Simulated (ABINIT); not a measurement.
# Optical-spectrum calculation of CuAu3 (part 1 of 2)

System: CuAu3 (4 atoms in the cell).
Method: Kohn-Sham DFT of a periodic cell, LDA, PseudoDojo NC SR LDA v0.4.1 standard, no spin polarisation (ABINIT 10.8.3).

The structure derives from an entry of the Crystallography Open Database.

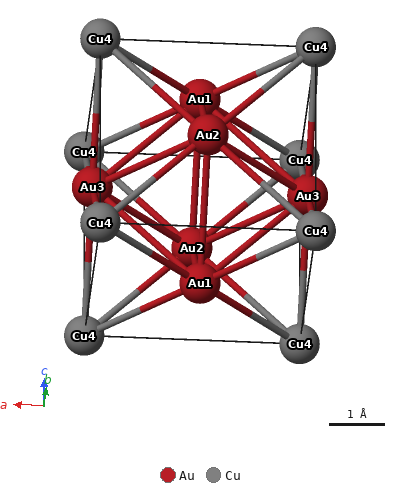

**Figure 1.** The structure as given in the input (ball-and-stick view of the cell of the calculation, seen at an oblique angle; atoms are numbered from 1 in the order of the input). An atom can appear more than once, as a periodic image. Near neighbours in the periodic cell (some may lie outside the picture): Au has 8 Au at 2.81 Å and 4 Cu at 2.81 Å; Cu has 12 Au at 2.81 Å.

## Key numbers

| quantity | value |
| --- | --- |
| outcome | converged |
| space group (tolerance 0.01 Å) | Pm-3m (221) |
| electrons treated | 76 |
| free energy | −17201.1157 eV |
| Fermi energy | 12.175 eV |
| pressure | −5.90 GPa |
| largest force (length of the vector) | under 0.001 eV/Å |
| hardware | 4 threads of AMD EPYC (Zen 5), 32 GiB of memory available, shared host |
| wall time | 4.6 min (CPU time 18 min) |
| peak memory | 7.7 GiB |

Further notes kept with the run: Slow version without MPI-IO support. Processors send data to master. Points of doubt noted for this run: no intraband term. Spin–orbit coupling is left out, which matters for Au. The cell is under a tension of 5.9 GPa at this level, so it is not at its volume of zero pressure.

## The input
```
# Datasets
ndtset 3

# Pseudopotentials
pp_dirpath "./"
pseudos "Au.upf, Cu.upf"

# Structure
acell 7.521109976 7.521109976 7.521109976
rprim
     1.0000000000     0.0000000000     0.0000000000
     0.0000000000     1.0000000000     0.0000000000
     0.0000000000     0.0000000000     1.0000000000
ntypat 2
znucl 79 29
natom 4
typat 1 1 1 2
xred
            1/2            1/2            0.0
            1/2            0.0            1/2
            0.0            1/2            1/2
            0.0            0.0            0.0

# Plane-wave basis
ecut 46.0

# k points
ngkpt 10 10 10
nshiftk 1
shiftk 0.5 0.5 0.5
istwfk *1

# Exchange and correlation
ixc 7

# Bands and occupations
occopt 3
tsmear 0.2 eV

# SCF cycle
nstep 80

# Output
iomode 3
prteig 0
prtebands 0

# Dataset 1: ground state
nband1 46
tolvrs1 1.0e-12
prtden1 1
prtwf1 0
kptopt1 1

# Dataset 2: empty bands at fixed density
iscf2 -3
getden2 1
nband2 54
nbdbuf2 4
tolwfr2 1.0e-12
nstep2 120
prtden2 0
kptopt2 1

# Dataset 3: wave functions and velocity matrix elements in the full zone
optdriver3 8
wfk_task3 "wfk_optics_fullbz"
getwfk3 2
nband3 50
kptopt3 1
prtevk3 1
inclvkb3 2
```

## File optic.abi
```
&FILES
 ddkfile_1 = 'runo_DS3_1_EVK.nc',
 ddkfile_2 = 'runo_DS3_2_EVK.nc',
 ddkfile_3 = 'runo_DS3_3_EVK.nc',
 wfkfile = 'runo_DS3_WFK.nc'
/
&PARAMETERS
 broadening = 0.003675,
 domega = 0.002,
 maxomega = 0.8,
 scissor = 0.000000,
 tolerance = 0.002
/
&COMPUTATIONS
 num_lin_comp = 1,
 lin_comp = 11,
 num_nonlin_comp = 0
/
```

Launch command:
```bash
mpirun --bind-to none -np 4 abinit run.abi > log 2>&1
optic optic.abi > optic.log 2>&1
```

## The program's output
```
.Version 10.8.3 of ABINIT
 DATASET    1 : space group Pm -3 m (#221); Bravais cP (primitive cubic)
================================================================================
 Values of the parameters that define the memory need for DATASET  1.
     intxc =       0    ionmov =       0      iscf =       7    lmnmax =       7
     lnmax =       7     mgfft =      48  mpssoang =       4    mqgrid =    3001
     natom =       4  nloc_mem =       1    nspden =       1   nspinor =       1
    nsppol =       1      nsym =      48    n1xccc =    2501    ntypat =       2
    occopt =       3   xclevel =       1
       mpw =        6364          nfft =      110592          nkpt =          35
================================================================================
================================================================================

 DATASET    2 : space group Pm -3 m (#221); Bravais cP (primitive cubic)
================================================================================
 Values of the parameters that define the memory need for DATASET  2.
     intxc =       0    ionmov =       0      iscf =      -3    lmnmax =       7
     lnmax =       7     mgfft =      48  mpssoang =       4    mqgrid =    3001
     natom =       4  nloc_mem =       1    nspden =       1   nspinor =       1
    nsppol =       1      nsym =      48    n1xccc =    2501    ntypat =       2
    occopt =       3   xclevel =       1
       mpw =        6364          nfft =      110592          nkpt =          35
================================================================================
================================================================================

 DATASET    3 : space group Pm -3 m (#221); Bravais cP (primitive cubic)
================================================================================
 Values of the parameters that define the memory need for DATASET  3.
     intxc =       0    ionmov =       0      iscf =       7    lmnmax =       7
     lnmax =       7     mgfft =      48  mpssoang =       4    mqgrid =    3001
     natom =       4  nloc_mem =       1    nspden =       1   nspinor =       1
    nsppol =       1      nsym =      48    n1xccc =    2501    ntypat =       2
    occopt =       3   xclevel =       1
       mpw =        6364          nfft =      110592          nkpt =          35
================================================================================
================================================================================

--------------------------------------------------------------------------------
------------- Echo of variables that govern the present computation ------------
--------------------------------------------------------------------------------
 -outvars: echo values of preprocessed input variables --------
            acell      7.5211099760E+00  7.5211099760E+00  7.5211099760E+00 Bohr
              amu      1.96966540E+02  6.35460000E+01
             ecut      4.60000000E+01 Hartree
           getden1          0
           getden2          1
           getden3          0
           getwfk1          0
           getwfk2          0
           getwfk3          2
             iscf1          7
             iscf2         -3
             iscf3          7
              ixc           7
           jdtset        1    2    3
         kptrlatt       10    0    0      0   10    0      0    0   10
          kptrlen      7.52110998E+01
            natom           4
            nband1         46
            nband2         54
            nband3         50
           nbdbuf1          0
           nbdbuf2          4
           nbdbuf3          0
           ndtset           3
            ngfft          48      48      48
             nkpt          35
            nstep1         80
            nstep2        120
            nstep3         80
             nsym          48
           ntypat           2
           occopt           3
        optdriver1          0
        optdriver2          0
        optdriver3          8
           prtden1          1
           prtden2          0
           prtden3          1
        prtebands           0
           prteig           0
           prtevk1          0
           prtevk2          0
           prtevk3          1
            prtwf1          0
            prtwf2          1
            prtwf3          1
           shiftk      5.00000000E-01  5.00000000E-01  5.00000000E-01
          spgroup         221
           tolvrs1     1.00000000E-12
           tolvrs2     0.00000000E+00
           tolvrs3     0.00000000E+00
           tolwfr1     0.00000000E+00
           tolwfr2     1.00000000E-12
           tolwfr3     0.00000000E+00
           tsmear      7.34986444E-03 Hartree
            typat      1  1  1  2
         wfk_task1          0
         wfk_task2          0
         wfk_task3          7
           xangst      1.9899999986E+00  1.9899999986E+00  0.0000000000E+00
                       1.9899999986E+00  0.0000000000E+00  1.9899999986E+00
                       0.0000000000E+00  1.9899999986E+00  1.9899999986E+00
                       0.0000000000E+00  0.0000000000E+00  0.0000000000E+00
            xcart      3.7605549880E+00  3.7605549880E+00  0.0000000000E+00
                       3.7605549880E+00  0.0000000000E+00  3.7605549880E+00
                       0.0000000000E+00  3.7605549880E+00  3.7605549880E+00
                       0.0000000000E+00  0.0000000000E+00  0.0000000000E+00
             xred      5.0000000000E-01  5.0000000000E-01  0.0000000000E+00
                       5.0000000000E-01  0.0000000000E+00  5.0000000000E-01
                       0.0000000000E+00  5.0000000000E-01  5.0000000000E-01
                       0.0000000000E+00  0.0000000000E+00  0.0000000000E+00
            znucl       79.00000   29.00000

================================================================================

 chkinp: Checking input parameters for consistency, jdtset=   1.

 chkinp: Checking input parameters for consistency, jdtset=   2.

 chkinp: Checking input parameters for consistency, jdtset=   3.

================================================================================
== DATASET  1 ==================================================================

--- !DatasetInfo
iteration_state: {dtset: 1, }
dimensions: {natom: 4, nkpt: 35, mband: 46, nsppol: 1, nspinor: 1, nspden: 1, mpw: 6364, }
cutoff_energies: {ecut:  46.0, pawecutdg:  -1.0, }
electrons: {nelect:   7.60000000E+01, charge:   0.00000000E+00, occopt:   3.00000000E+00, tsmear:   7.34986444E-03, }
meta: {optdriver: 0, ionmov: 0, optcell: 0, iscf: 7, paral_kgb: 0, }
...

 Exchange-correlation functional for the present dataset will be:
  LDA: Perdew-Wang 92 LSD fit to Ceperley-Alder data - ixc=7
  J.P.Perdew and Y.Wang, PRB 45, 13244 (1992)

 Real(R)+Recip(G) space primitive vectors, cartesian coordinates (Bohr,Bohr^-1):
 R(1)=  7.5211100  0.0000000  0.0000000  G(1)=  0.1329591  0.0000000  0.0000000
 R(2)=  0.0000000  7.5211100  0.0000000  G(2)=  0.0000000  0.1329591  0.0000000
 R(3)=  0.0000000  0.0000000  7.5211100  G(3)=  0.0000000  0.0000000  0.1329591
 Unit cell volume ucvol=  4.2544734E+02 bohr^3
 Angles (23,13,12)=  9.00000000E+01  9.00000000E+01  9.00000000E+01 degrees

 getcut: wavevector=  0.0000  0.0000  0.0000  ngfft=  48  48  48
         ecut(hartree)=     46.000   => boxcut(ratio)=   2.09033

--- Pseudopotential description ------------------------------------------------
- pspini: atom type   1  psp file is ./Au.upf
  79.00000  19.00000  180309                  znucl, zion, pspdat
12 -1012 3 -1 1324                            pspcod,pspxc,lmax,lloc,mmax
     nproj     2     2     2     1

- pspini: atom type   2  psp file is ./Cu.upf
  29.00000  19.00000  180309                  znucl, zion, pspdat
12 -1012 2 -1 1456                            pspcod,pspxc,lmax,lloc,mmax
     nproj     2     2     2     0

   9.00746994E+03                                ecore*ucvol(ha*bohr**3)
--------------------------------------------------------------------------------

================================================================================

--- !BeginCycle
iteration_state: {dtset: 1, }
solver: {iscf: 7, nstep: 80, nline: 4, wfoptalg: 0, }
tolerances: {tolvrs: 1.00E-12, }
...

     iter   Etot(hartree)      deltaE(h)  residm     vres2
 ETOT  1  -629.70648513925    -6.297E+02 3.284E-01 7.156E+03
 ETOT  2  -629.50601455257     2.005E-01 2.371E-01 1.812E+04
 ETOT  3  -631.68066726932    -2.175E+00 3.851E-02 3.155E+03
 ETOT  4  -631.94646340727    -2.658E-01 2.852E-02 1.279E+03
 ETOT  5  -631.83170443962     1.148E-01 5.082E-03 2.190E+03
 ETOT  6  -632.11553288183    -2.838E-01 7.136E-03 9.127E+01
 ETOT  7  -632.12821461997    -1.268E-02 3.213E-03 7.283E+00
 ETOT  8  -632.12895670806    -7.421E-04 9.879E-04 2.615E+00
 ETOT  9  -632.12933993587    -3.832E-04 1.281E-03 4.083E-03
 ETOT 10  -632.12933775919     2.177E-06 9.314E-04 1.936E-02
 ETOT 11  -632.12934014538    -2.386E-06 9.486E-04 4.804E-03
 ETOT 12  -632.12934087802    -7.326E-07 5.456E-04 3.526E-04
 ETOT 13  -632.12934093563    -5.761E-08 4.122E-04 3.636E-08
 ETOT 14  -632.12934093558     4.877E-11 2.261E-04 6.843E-10
 ETOT 15  -632.12934093560    -1.648E-11 1.349E-04 1.884E-10
 ETOT 16  -632.12934093562    -2.149E-11 1.655E-04 1.605E-11
 ETOT 17  -632.12934093557     4.786E-11 7.520E-05 3.809E-14

 At SCF step   17       vres2   =  3.81E-14 < tolvrs=  1.00E-12 =>converged.

 Cartesian components of stress tensor (hartree/bohr^3)
  sigma(1 1)=  2.00391340E-04  sigma(3 2)=  0.00000000E+00
  sigma(2 2)=  2.00391340E-04  sigma(3 1)=  0.00000000E+00
  sigma(3 3)=  2.00391340E-04  sigma(2 1)=  0.00000000E+00

--- !ResultsGS
iteration_state: {dtset: 1, }
comment   : Summary of ground state results
lattice_vectors:
- [  7.5211100,   0.0000000,   0.0000000, ]
- [  0.0000000,   7.5211100,   0.0000000, ]
- [  0.0000000,   0.0000000,   7.5211100, ]
lattice_lengths: [   7.52111,    7.52111,    7.52111, ]
lattice_angles: [ 90.000,  90.000,  90.000, ] # degrees, (23, 13, 12)
lattice_volume:   4.2544734E+02
convergence: {deltae:  4.786E-11, res2:  3.809E-14, residm:  7.520E-05, diffor: null, }
etotal    :  -6.32129341E+02
entropy   :   0.00000000E+00
fermie    :   4.47424574E-01
cartesian_stress_tensor: # hartree/bohr^3
- [  2.00391340E-04,   0.00000000E+00,   0.00000000E+00, ]
- [  0.00000000E+00,   2.00391340E-04,   0.00000000E+00, ]
- [  0.00000000E+00,   0.00000000E+00,   2.00391340E-04, ]
pressure_GPa:  -5.8957E+00
xred      :
- [  5.0000E-01,   5.0000E-01,   0.0000E+00, Au]
- [  5.0000E-01,   0.0000E+00,   5.0000E-01, Au]
- [  0.0000E+00,   5.0000E-01,   5.0000E-01, Au]
- [  0.0000E+00,   0.0000E+00,   0.0000E+00, Cu]
cartesian_forces: # hartree/bohr
- [ -0.00000000E+00,  -0.00000000E+00,  -0.00000000E+00, ]
- [ -0.00000000E+00,  -0.00000000E+00,  -0.00000000E+00, ]
- [ -0.00000000E+00,  -0.00000000E+00,  -0.00000000E+00, ]
- [ -0.00000000E+00,  -0.00000000E+00,  -0.00000000E+00, ]
force_length_stats: {min:   0.00000000E+00, max:   0.00000000E+00, mean:   0.00000000E+00, }
...

 Integrated electronic density in atomic spheres:
```
